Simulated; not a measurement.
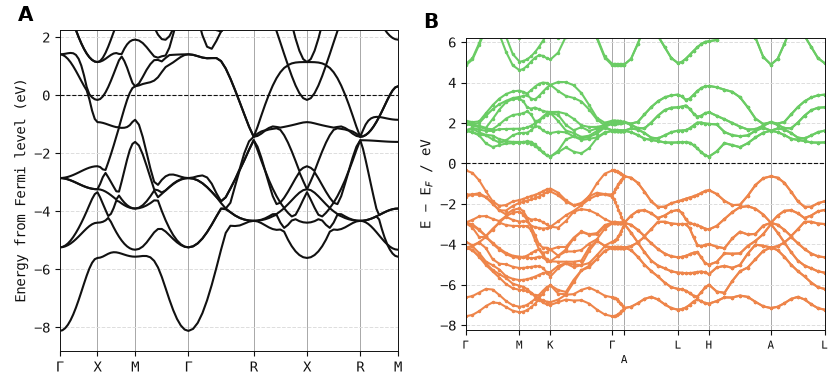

Two computed band structures (energies from the Fermi level, put mid-gap where there is a gap).

### Match each plot to its system.
1. ScPt, space group Pm-3m, 2 atoms in the cell; LDA, the program
2. MoS2, space group P6_3/mmc, 6 atoms in the cell; LDA, the program

A is 1 (ScPt: metal, path Γ–X–M–Γ–R–X–R–M); B is 2 (MoS2: gap 0.7 eV, path Γ–M–K–Γ–A–L–H–A–L).

Of two timed runs behind this (inputs of 2 to 6 atoms), the shorter took 11 s of wall time and the longer 26 s, on 1 to 2 threads of Arm Neoverse V2. The hosts were shared with other jobs. The program was a development build.
